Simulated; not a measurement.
System: Al, space group Im-3m (No. 229).

Starting cell:
```
Al
1.0
    -1.59122    1.59122    1.59122
     1.59122   -1.59122    1.59122
     1.59122    1.59122   -1.59122
Al
1
Direct
  0.00000 0.00000 0.00000
```

How it was computed, with an electronic-structure code: periodic Kohn-Sham DFT of a crystal at fixed atoms, scaled to the stated factor times the given cell; pressure positive in compression. Level: r2SCAN.

```tsv
setting	value
method	all-electron LAPW
relativity	scalar
k mesh	18×18×18
occupations	Fermi–Dirac
smearing width	0.08 eV
basis error target	0.5 (meV/atom)
nucleus	Gaussian
```

V(given) is 16.12 Å³/atom.

Describe the result: the pressure against V/V(given). The V/V(given) takes the values 0.941, 0.970, 1.000, 1.030, 1.060.

The pressure falls from 6.5 GPa at V/V(given) 0.941 to −3.7 GPa at 1.060, and changes sign near 1.008. The volume at zero pressure from a fit of the pressures is 16.2 Å³/atom. The bulk modulus from that fit is 82.1 GPa.

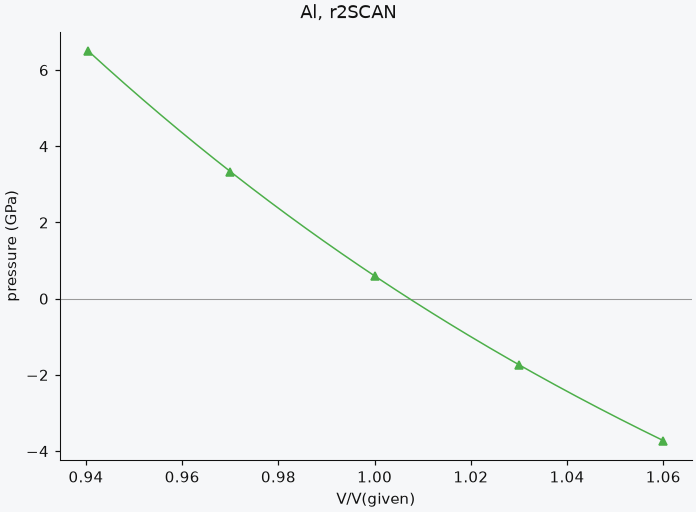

Time and hardware: 5 timed runs behind this took 6.5 to 8 s of wall time each (median 7.5 s), on one thread (processor not recorded). Launch command: `dft run input.yaml --threads 1 --pin off --max-ram 2048MiB --backend cpu --events-out ev --progress --plain --runs-dir out`. The program was a development build.
